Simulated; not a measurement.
Consider Ir.

The calculation's input:

```
crystal:
  lattice:
    - [2.7513778946, 0.0206353342, 0.0]
    - [-1.3578182236, 2.372445485, 0.0]
    - [0.0, 0.0, 4.46229]
  atoms:
    - { symbol: Ir, position: [0.6666666667, 0.3333333333, 0.75] }
    - { symbol: Ir, position: [0.3333333333, 0.6666666667, 0.25] }
basis:
  ecutwfc: 420
kpoints:
  mp_grid: { grid: [18, 18, 12] }
hamiltonian:
  xc: pbesol
scf:
  occupations: { method: gaussian, width: 0.15 }
output:
  forces: true
  stress: true
  eigenvalues: true
  write_density: true
  write_potential: true
  elf: true
  volumetric_format: npy
```

Run with:

```sh
dft run input.yaml --threads 1 --pin off --max-ram 2560MiB --backend cpu --events-out ev --progress --plain --runs-dir out
```

Below, planes, directions and counts refer to the standardised cell (a = 2.77 Å, b = 4.73 Å, c = 4.46 Å, α = 90.00°, β = 90.00°, γ = 90.43°).

Space group P2₁/m; a structure from a database of computed crystals, not necessarily the ambient phase; changed on purpose from its base cell (strain +0.0150 x Voigt [0, 0, 0, 0, 0, 1], atoms carried along); computed pressure about −12 GPa in this cell; computed without spin polarisation.

Theory: DFT PBEsol, scalar-relativistic, plane waves, PAW.

Question: Predict the valence pseudo-density and electron localisation function between the atoms.

Answer: Ir–Ir (2.73 Å): ρ at the midpoint is about 0.43 e/Å³; the ELF is about 0.35 at the midpoint; no shared electron pair shows on this line.

Question: Does the calculation make it a metal, or give it a gap?

Answer: It has no gap at the Fermi level in this calculation.

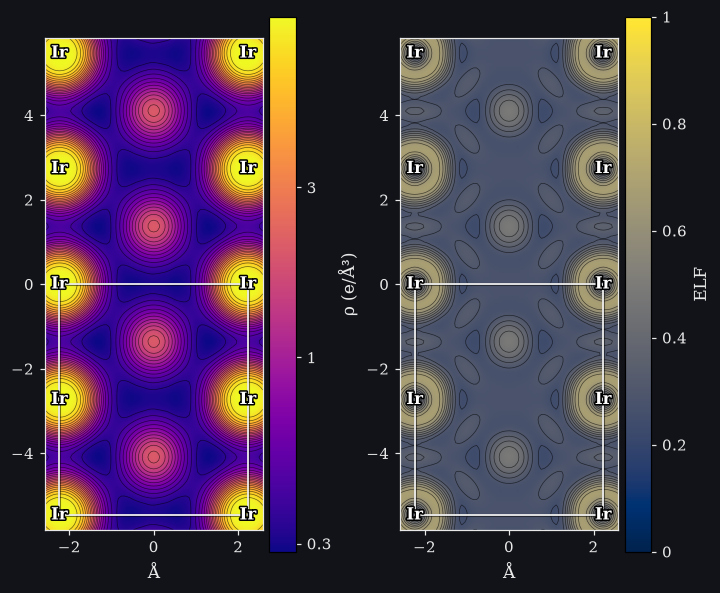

Computed valence pseudo-density and electron localisation function on the (11̄0) plane of the standardised cell, in this order. Atoms just off the plane (Ir, 0.8 Å away) can leave unmarked features too.

The density is the valence pseudo-density of a PAW calculation; it isn't the true density close to the nuclei.

Timing: the PBEsol single point behind this (2 atoms in its input) needed 32 s of wall time on one thread of Arm Neoverse V2, with a peak memory of 0.74 GiB. The host was shared, so the time is rough. The program was a development build.
